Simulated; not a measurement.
System: NbRu₃ (space group Pm-3m).

Method: all-electron LAPW DFT, no spin polarisation; energies at scaled volumes of the given cell, shape and fractions fixed, counted from the fit's minimum, third-order Birch-Murnaghan fit. All runs: no spin polarisation.

```json
{"setting": "k mesh", "value": "7×7×7"}
{"setting": "occupations", "value": "Fermi–Dirac"}
{"setting": "smearing width", "value": "0.05 eV"}
{"setting": "potentials", "value": "all electron LAPW, scalar relativistic"}
```

Describe the result: the pressure against volume, with one curve for each functional. The cases: r2SCAN; LDA.

The fitted equilibrium volumes, smallest first, are LDA 14.019, r2SCAN 14.506 Å³/atom. The fitted bulk moduli, smallest first, are r2SCAN 287.3, LDA 311.1 GPa. For r2SCAN, the pressure falls from 16.53 GPa at volume 13.78 Å³/atom to −16.93 GPa at 15.54 Å³/atom, and changes sign near 14.51 Å³/atom. For LDA, the pressure falls from 5.54 GPa at volume 13.78 Å³/atom to −25.37 GPa at 15.54 Å³/atom, and changes sign near 14.02 Å³/atom.

r2SCAN:
```
volume (Å³/atom)  pressure (GPa)
           13.78           16.53
           14.07            9.31
           14.37            2.83
           14.66           -2.96
           14.95           -8.15
           15.25          -12.79
           15.54          -16.93
```

LDA:
```
volume (Å³/atom)  pressure (GPa)
           13.78            5.54
           14.07           -1.20
           14.37           -7.21
           14.66          -12.57
           14.95          -17.35
           15.25          -21.60
           15.54          -25.37
```

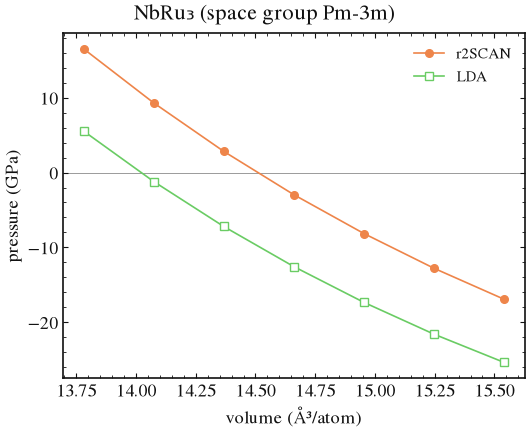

Wall times with 4 atoms in the input: LDA equation of state, 91 s; r2SCAN equation of state, 2 min. They ran on 2 threads of Arm Neoverse V1. The times give a sense of scale, and aren't a controlled comparison. The hosts were shared, so the times are rough. The program was a development build.
